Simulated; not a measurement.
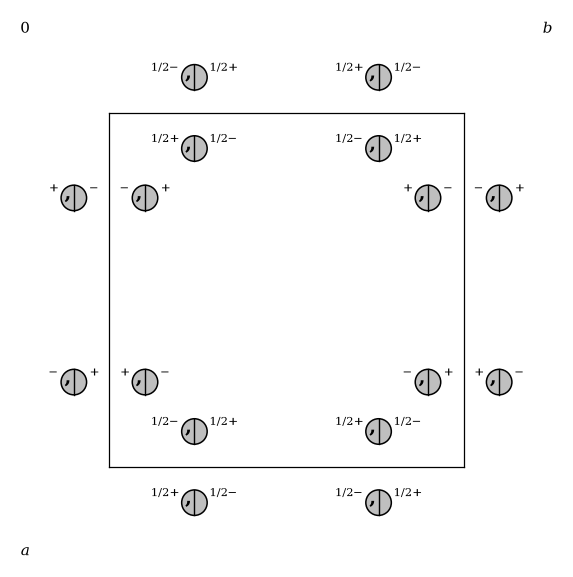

General positions of a space group, projected down c, computed from the operations of a computed or model structure of composition PtS.

A circle is a general position, a comma marks the mirror image, + and − with a fraction give the height (along the projection axis: ½+ is ½ plus the coordinate, − is its negative), and a split circle stands for two positions above each other.

Which space group is it?

Answer. No. 131, P4₂/mmc; primitive tetragonal, point group 4/mmm, 16 general positions a cell.

Write the general positions (in any order).

Answer. x, y, z
−x, −y, −z
−y, x, z+1/2
y, −x, −z+1/2
−x, −y, z
x, y, −z
y, −x, z+1/2
−y, x, −z+1/2
x, −y, −z
−x, y, z
−y, −x, −z+1/2
y, x, z+1/2
−x, y, −z
x, −y, z
y, x, −z+1/2
−y, −x, z+1/2

The PBE+D3(BJ) cell relaxation behind this (4 atoms in its input) took 29 s of wall time on one thread of Intel Xeon Platinum 8375C (Ice Lake), with a peak memory of 0.51 GiB. The host was shared, and the program was a development build.
